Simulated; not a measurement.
A periodic structure is given below.

```
Al Ru
1.0
     3.12084    0.00000    0.00000
     0.00000    3.12084    0.00000
     0.00000    0.00000    8.44361
Al Ru
4 2
Direct
  0.50000 0.50000 0.15920
  0.00000 0.00000 0.34080
  0.00000 0.00000 0.65920
  0.50000 0.50000 0.84080
  0.00000 0.00000 0.00000
  0.50000 0.50000 0.50000
```

Q: Work out the structure from the coordinates.

A: Formula: Al$_{2}$Ru. The symmetry is that of I4/mmm (No. 139), on a body-centred tetragonal lattice. Content of the cell: 4 Al, 2 Ru (Z = 2). Counting atoms within bonding range gives coordination numbers of Al 10 and Ru 10. Some metal-metal contacts may not be counted.

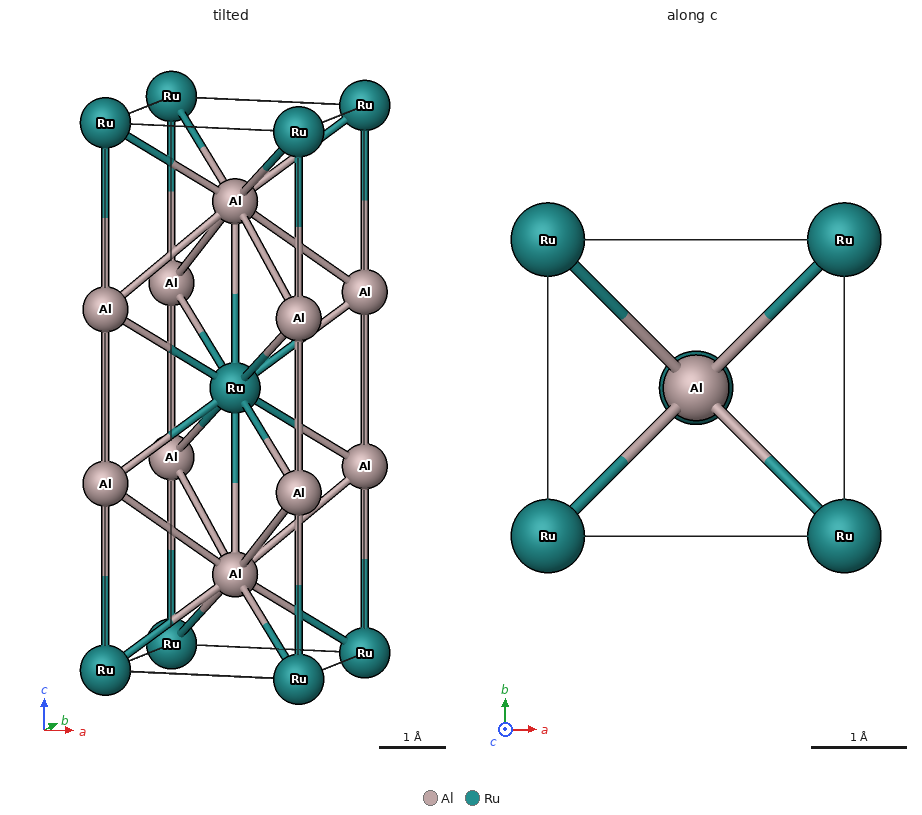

The figure gives a ball-and-stick picture of the atoms, viewed slightly off an axis and along the c axis. Atoms at the boundary of the conventional unit cell (the box) are drawn once for each face, edge or corner they touch. Colours: aluminium light grey, ruthenium teal.

Starting structure: a structure listed in the Materials Project. Earlier steps of the study may have refined or changed the cell and positions. It went into a calculation with the program.

Time and hardware: the PBE single point behind this (3 atoms in its input) took 6.8 s (wall time) on one thread of Intel Xeon Platinum 8259CL (Skylake/Cascade Lake), with a peak memory of 0.41 GiB. Command: `dft run input.yaml --threads 1 --pin off --max-ram 2560MiB --backend cpu --events-out ev --progress --plain --runs-dir out`. The host was shared, and the program was a development build.
